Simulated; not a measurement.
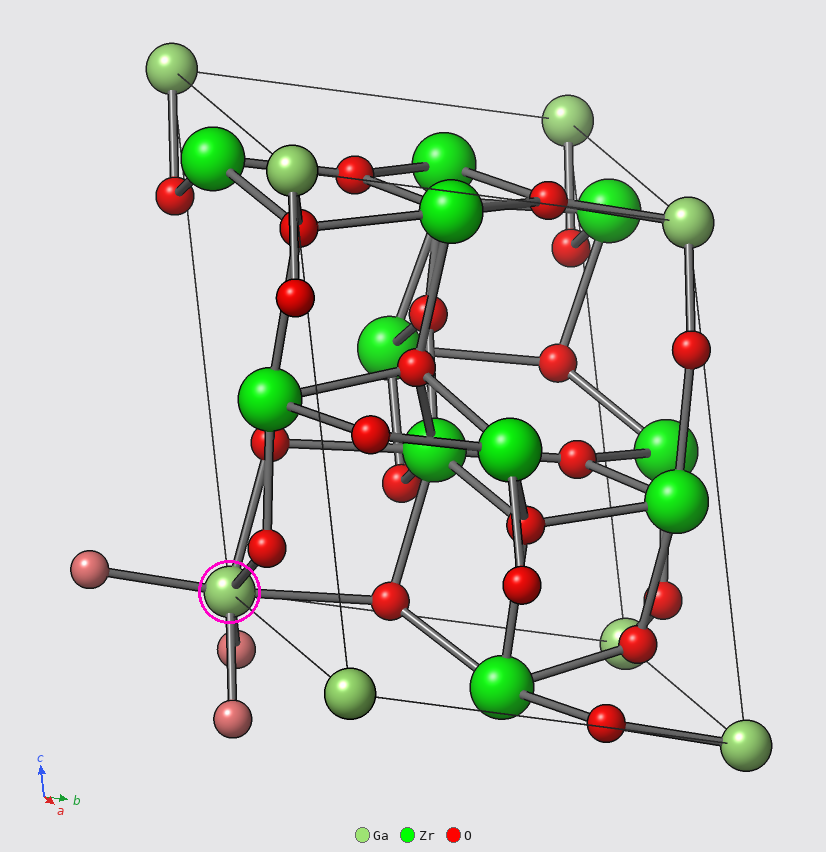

View slightly off an axis, drawn as a ball-and-stick model. The box is the simulation cell; atoms on or close to its faces, edges and corners are drawn wherever they repeat. The neighbours of the ringed atom that lie outside the box are added in fainter colours.

Cell dimensions are a = 6.73 Å, b = 7.31 Å, c = 7.31 Å, α = 90.92°, β = 116.26°, γ = 116.26°.

Contacts drawn as bonds: Ga–O up to 2.44 Å, O–Zr up to 2.64 Å (cut-off distances).

The composition is Zr7GaO16.

How many neighbours does Zr have, and of what kind?

Seven O at about 2.0 to 2.5 Å. Some metal-metal contacts may not be counted.

Name the atom inside the ring and give its neighbours.

It is the only gallium atom in the cell, bonded to six O at about 1.9 to 2.2 Å.

In how many dimensions do the bonds extend?

The bonds build a three-dimensional framework.

The starting point was a structure listed in the Materials Project, repeated into a supercell with a point defect put in. The atoms were relaxed in a fixed cell with DFT PBEsol, scalar-relativistic, plane waves, PAW.

The PBEsol relaxation behind this (24 atoms in its input) took 61 s on 8 threads of Intel Xeon Platinum 8581C (Emerald Rapids), with a peak memory of 1.6 GiB. The command was `dft run input.yaml --threads 8 --pin off --max-ram 16384MiB --backend cpu --events-out ev --progress --plain --runs-dir out`. The host was shared, and the program was a development build.
